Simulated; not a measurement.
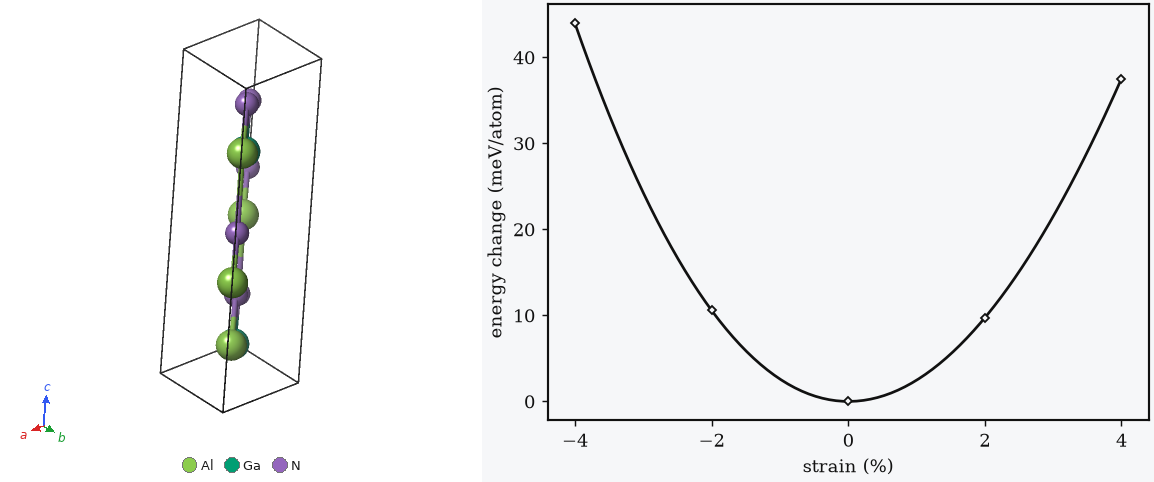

The picture above shows the energy change against strain for Al₂GaN₃, space group Cm (No. 8). The cell is drawn beside the plot.

Starting cell:
```xyz
12
Lattice="5.7432 -1.5679 0.0009 5.7432 1.5679 0.0009 -1.8962 0.0000 7.1753" Properties=species:S:1:pos:R:3 pbc="T T T"
Al   10.1075    0.0000    2.7946
Al    8.7378    0.0000    5.5747
Al    1.7202    0.0000    3.1899
Al    6.1497    0.0000    0.8120
Ga    3.0734    0.0000    0.4140
Ga    5.6340    0.0000    5.1802
N     1.3447    0.0000    1.3277
N     3.9160    0.0000    6.1175
N     8.4230    0.0000    3.6972
N     7.0704    0.0000    6.4716
N     0.0238    0.0000    4.0521
N     4.4900    0.0000    1.7443
```

Method: energy, stress and cell of a relaxed crystal along a series of strains, atoms and what the cell freedom names relaxed within the symmetry; plane waves with PAW datasets, Γ-centred k mesh; energies extrapolated to zero smearing. Level: PBEsol, no spin polarisation.

- wave cutoff: 420 eV
- k mesh: 8×8×4
- occupations: Gaussian
- smearing width: 0.02 eV
- strain kind: biaxial in the ab plane
- cell freedom: length and tilt of c free

From this curve and the settings, what does the calculation give for the band gap, volume change and c/a at the same points?

The band gap stays open and runs from 3.407 eV at strain −4 % to 2.601 eV at 4 %. The volume change rises from −5.24 % at strain −4 % to 5.00 % at 4 %. The c/a falls from 1.3310 at strain −4 % to 1.1680 at 4 %.

| strain (%) | band gap (eV) | volume change (%) | c/a |
| --- | --- | --- | --- |
| −4 | 3.407 | −5.24 | 1.3310 |
| −2 | 3.350 | −2.59 | 1.2881 |
| 0 | 3.257 | 0.00 | 1.2466 |
| 2 | 2.955 | 2.54 | 1.2067 |
| 4 | 2.601 | 5.00 | 1.1680 |

Wall-clock times with 12 atoms in the input: PBEsol single point, 27 s; PBEsol cell relaxation (4 runs), 1.9 to 2.4 min each. They ran on 2 threads of AMD EPYC 7R43 (Zen 3). Launch command: `dft run input.yaml --threads 2 --pin off --max-ram 5120MiB --backend cpu --events-out ev --progress --plain --runs-dir out`. The times give a sense of scale, and aren't a controlled comparison. The hosts were shared, so the times are rough. The program was a development build.
